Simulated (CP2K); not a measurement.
## Run report: MgO, single-point calculation

System: MgO (4 atoms in the cell).
Method: with the settings of its input (CP2K 2026.2).

The structure derives from a Materials Project entry. Some settings of this run were made unusual or wrong on purpose. The geometry comes from this level: r2SCAN.

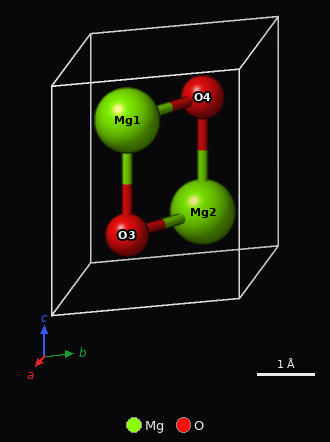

**Figure 1.** The input geometry (ball-and-stick view of the cell of the calculation, seen slightly off an axis; atoms are numbered from 1 in the order of the input).

### Outcome

```tsv
quantity	value
outcome	converged
space group (tolerance 0.01 Å)	P6₃/mmc (194)
electrons treated	32
free energy	−4314.0138 eV
band gap	0.75 eV
pressure	20.65 GPa
largest force (length of the vector)	11.913 eV/Å
hardware	2 threads of Arm Neoverse V1, 24 GiB of memory available, shared host
wall time	6.7 s (CPU time 12 s)
peak memory	0.29 GiB
```

Some settings of this run were drawn to be unusual or wrong. It converged; results that depend on the unusual settings are not reference values.

### Input
```
&GLOBAL
 PROJECT run
 RUN_TYPE ENERGY_FORCE
 PRINT_LEVEL LOW
&END GLOBAL
&FORCE_EVAL
 METHOD QS
 STRESS_TENSOR ANALYTICAL
 &DFT
  BASIS_SET_FILE_NAME BASIS_MOLOPT
  POTENTIAL_FILE_NAME GTH_POTENTIALS
  &QS
   EXTRAPOLATION USE_GUESS
  &END QS
  &MGRID
   CUTOFF 700
   REL_CUTOFF 10
  &END MGRID
  &XC
   &XC_FUNCTIONAL PBE
   &END XC_FUNCTIONAL
  &END XC
  &KPOINTS
   SCHEME MONKHORST-PACK 5 5 5
   SYMMETRY F
   FULL_GRID F
  &END KPOINTS
  &SCF
   ADDED_MOS 10
   EPS_SCF 1e-6
   MAX_SCF 80
   &DIAGONALIZATION
   &END DIAGONALIZATION
   &MIXING
    METHOD BROYDEN_MIXING
    ALPHA 0.3
   &END MIXING
   &SMEAR
    METHOD FERMI_DIRAC
    ELECTRONIC_TEMPERATURE [K] 232
   &END SMEAR
   &PRINT
    &ITERATION_INFO
    &END ITERATION_INFO
   &END PRINT
  &END SCF
  &PRINT
   &BAND_STRUCTURE
    FILE_NAME bands.bs
    ADDED_MOS 6
    &KPOINT_SET
     UNITS B_VECTOR
     SPECIAL_POINT 0.00000000 0.00000000 0.00000000
     NPOINTS 0
    &END KPOINT_SET
    &KPOINT_SET
     UNITS B_VECTOR
     SPECIAL_POINT 0.50000000 0.00000000 0.00000000
     NPOINTS 0
    &END KPOINT_SET
    &KPOINT_SET
     UNITS B_VECTOR
     SPECIAL_POINT 0.33333333 0.33333333 0.00000000
     NPOINTS 0
    &END KPOINT_SET
    &KPOINT_SET
     UNITS B_VECTOR
     SPECIAL_POINT 0.00000000 0.00000000 0.50000000
     NPOINTS 0
    &END KPOINT_SET
    &KPOINT_SET
     UNITS B_VECTOR
     SPECIAL_POINT 0.50000000 0.00000000 0.50000000
     NPOINTS 0
    &END KPOINT_SET
    &KPOINT_SET
     UNITS B_VECTOR
     SPECIAL_POINT 0.33333333 0.33333333 0.50000000
     NPOINTS 0
    &END KPOINT_SET
   &END BAND_STRUCTURE
  &END PRINT
 &END DFT
 &SUBSYS
  &CELL
   A 3.48407961 0.00000000 0.00000000
   B -1.74203981 3.01730145 0.00000000
   C -0.00000000 0.00000000 4.18531713
  &END CELL
  &COORD
   SCALED
   Mg 0.66666667 0.33333333 0.75000000
   Mg 0.33333333 0.66666667 0.25000000
   O 0.66666667 0.33333333 0.25000000
   O 0.33333333 0.66666667 0.75000000
  &END COORD
  &KIND Mg
   BASIS_SET SZV-MOLOPT-SR-GTH
   POTENTIAL GTH-PBE
  &END KIND
  &KIND O
   BASIS_SET SZV-MOLOPT-SR-GTH
   POTENTIAL GTH-PBE
  &END KIND
 &END SUBSYS
 &PRINT
  &STRESS_TENSOR
  &END STRESS_TENSOR
  &FORCES
  &END FORCES
 &END PRINT
&END FORCE_EVAL
```

Launched with:
```bash
cp2k.psmp -i run.inp
```

### What the program printed
```
g5f5s8

 CP2K| version string:                                       CP2K version 2026.2
 CP2K|            -lib tblite libvori libbqb
 CP2K| Input file name                                                   run.inp

 GLOBAL| Force Environment number                                              1
 GLOBAL| Cholesky decomposition library                                ScaLAPACK
 GLOBAL| Direct generalized diagonalization requested                          F
 GLOBAL| Matrix multiplication library                                 ScaLAPACK

 GENERATE|  Preliminary Number of Bonds generated:                             0
 GENERATE|  Achieved consistency in connectivity generation.

 *******************************************************************************
 *******************************************************************************
 **                                                                           **
 **     #####                         ##              ##                      **
 **    ##   ##            ##          ##              ##                      **
 **   ##     ##                       ##            ######                    **
 **   ##     ##  ##   ##  ##   #####  ##  ##   ####   ##    #####    #####    **
 **   ##     ##  ##   ##  ##  ##      ## ##   ##      ##   ##   ##  ##   ##   **
 **   ##  ## ##  ##   ##  ##  ##      ####     ###    ##   ######   ######    **
 **    ##  ###   ##   ##  ##  ##      ## ##      ##   ##   ##       ##        **
 **     #######   #####   ##   #####  ##  ##  ####    ##    #####   ##        **
 **           ##                                                    ##        **
 **                                                                           **
 **                                                ... make the atoms dance   **
 **                                                                           **
 **                      J. Chem. Phys. 152, 194103 (2020)                    **
 **                                                                           **
 *******************************************************************************

 *** available. The full set of unoccupied MOs will be used. Use           ***
 *** 'ADDED_MOS -1' to always use all available MOs and to get rid of this ***
 *** warning.                                                              ***

 TOTAL NUMBERS AND MAXIMUM NUMBERS

  Total number of            - Atomic kinds:                                   2
                             - Atoms:                                          4
                             - Shell sets:                                     4
                             - Shells:                                        10
                             - Primitive Cartesian functions:                 24
                             - Cartesian basis functions:                     18
                             - Spherical basis functions:                     18

  Maximum angular momentum of- Orbital basis functions:                        1
                             - Local part of the GTH pseudopotential:          2
                             - Non-local part of the GTH pseudopotential:      1

 SCF PARAMETERS         Density guess:                                    ATOMIC
                        --------------------------------------------------------
                        max_scf:                                              80
                        max_scf_history:                                       0
                        max_diis:                                              4
                        --------------------------------------------------------
                        eps_scf:                                        1.00E-06
                        eps_scf_history:                                0.00E+00
                        eps_diis:                                       1.00E-01
                        eps_eigval:                                     1.00E-05
                        --------------------------------------------------------
                        level_shift [a.u.]:                             0.000000
                        added MOs                                         2    0
                        --------------------------------------------------------
                        Mixing method:                            BROYDEN_MIXING
                                                charge density mixing in g-space
                        --------------------------------------------------------
                        Smear method:                                FERMI_DIRAC
                        Electronic temperature [K]:                        232.0
                        Electronic temperature [a.u.]:                  7.35E-04
                        Accuracy threshold:                             1.00E-10
                        --------------------------------------------------------
                        No outer SCF

 Extrapolation method: initial_guess

 Number of electrons:                                                         32
 Number of occupied orbitals:                                                 16
 Number of molecular orbitals:                                                18

 Number of orbital functions:                                                 18
 Number of independent orbital functions:                                     18

 SCF WAVEFUNCTION OPTIMIZATION

  ------------------------------------------------------------------------------
     1 NoMix/Diag. 0.30E+00    0.4     1.92791003      -159.2582203261 -1.59E+02
     2 Broy./Diag. 0.30E+00    0.5     0.22596570      -154.3975680957  4.86E+00
     3 Broy./Diag. 0.30E+00    0.5     0.58156706      -157.4260139015 -3.03E+00
     4 Broy./Diag. 0.30E+00    0.5     0.04387354      -158.5094685931 -1.08E+00
     5 Broy./Diag. 0.30E+00    0.5     0.01308372      -158.5219965785 -1.25E-02
     6 Broy./Diag. 0.30E+00    0.5     0.00018039      -158.5406657526 -1.87E-02
     7 Broy./Diag. 0.30E+00    0.5     0.00010865      -158.5367683766  3.90E-03
     8 Broy./Diag. 0.30E+00    0.5     0.00000879      -158.5367314483  3.69E-05
     9 Broy./Diag. 0.30E+00    0.5     0.00000388      -158.5370470805 -3.16E-04
    10 Broy./Diag. 0.30E+00    0.5     0.00000507      -158.5370869814 -3.99E-05
    11 Broy./Diag. 0.30E+00    0.5     0.00000048      -158.5370829284  4.05E-06

  *** SCF run converged in    11 steps ***

  Electronic density on regular grids:        -31.9998855496        0.0001144504
  Core density on regular grids:               31.9999999996       -0.0000000004
  Total charge density on r-space grids:        0.0001144500
  Total charge density g-space grids:           0.0001144500

  Overlap energy of the core charge distribution:               0.00000000000000
  Self energy of the core charge distribution:               -375.74582457374703
  Core Hamiltonian energy:                                    114.04732920863842
  Hartree energy:                                             128.24133939219095
  Exchange-correlation energy:                                -25.07992695545251
  Electronic entropic energy:                                  -0.00000000000332
  Fermi energy:                                                 0.38604933482861

  Total energy:                                              -158.53708292837351
  Total energy (extrapolated to T->0):                       -158.53708292837186

 KPOINTS| Band Structure Calculation
 KPOINTS| Number of k-point sets                                               6
 KPOINTS| Number of added MOs/bands                                            6
 KPOINTS| Number of k-points in set    1                                       1
 KPOINTS| In units of b-vector [2pi/Bohr]
 KPOINTS| Special point     1 not specifi     0.000000     0.000000     0.000000
 KPOINTS| Time for k-point line                                            0.002
 KPOINTS| Number of k-points in set    2                                       1
 KPOINTS| In units of b-vector [2pi/Bohr]
 KPOINTS| Special point     1 not specifi     0.500000     0.000000     0.000000
 KPOINTS| Time for k-point line                                            0.002
 KPOINTS| Number of k-points in set    3                                       1
 KPOINTS| In units of b-vector [2pi/Bohr]
 KPOINTS| Special point     1 not specifi     0.333333     0.333333     0.000000
 KPOINTS| Time for k-point line                                            0.002
 KPOINTS| Number of k-points in set    4                                       1
 KPOINTS| In units of b-vector [2pi/Bohr]
 KPOINTS| Special point     1 not specifi     0.000000     0.000000     0.500000
 KPOINTS| Time for k-point line                                            0.002
 KPOINTS| Number of k-points in set    5                                       1
 KPOINTS| In units of b-vector [2pi/Bohr]
 KPOINTS| Special point     1 not specifi     0.500000     0.000000     0.500000
 KPOINTS| Time for k-point line                                            0.002
 KPOINTS| Number of k-points in set    6                                       1
 KPOINTS| In units of b-vector [2pi/Bohr]
 KPOINTS| Special point     1 not specifi     0.333333     0.333333     0.500000
 KPOINTS| Time for k-point line                                            0.002

 ENERGY| Total FORCE_EVAL ( QS ) energy [hartree]           -158.537083781154990

 FORCES| Atomic forces [hartree/bohr]
 FORCES|   Atom     x               y               z               |f|
 FORCES|      1  4.79882358E-02 -2.76299579E-02  2.24955599E-01   2.31670686E-01
 FORCES|      2 -4.79882358E-02  2.76299579E-02 -2.24955599E-01   2.31670686E-01
 FORCES|      3  2.59094671E-03 -1.50491981E-03 -2.65691512E-02   2.67375688E-02
 FORCES|      4 -2.59094671E-03  1.50491981E-03  2.65691512E-02   2.67375688E-02
 FORCES| Sum     2.60442709E-13  1.34007389E-16 -7.15885684E-14
 FORCES| Total atomic force                                       2.70102473E-13

 STRESS| Analytical stress tensor [bar]
 STRESS|                        x                   y                   z
 STRESS|      x        5.41943710652E+05  -2.08028627082E+05   1.74345716948E+02
 STRESS|      y       -2.08028627082E+05   3.01737884962E+05   3.41950622321E+02
 STRESS|      z        1.74345716948E+02   3.41950622321E+02  -2.24283104505E+05
 STRESS| 1/3 Trace                                             2.06466163703E+05
 STRESS| Determinant                                          -2.69699252014E+16

 STRESS| Eigenvectors and eigenvalues of the analytical stress tensor [bar]
 STRESS|                        1                   2                   3
 STRESS| Eigenvalues  -2.24283466921E+05   1.81631627572E+05   6.62050330457E+05
 STRESS|      x          -0.000452628969      0.500003668658      0.866023167390
 STRESS|      y          -0.000829073290      0.866022770833     -0.500003873020
 STRESS|      z           0.999999553882      0.000944312914     -0.000022552693
```
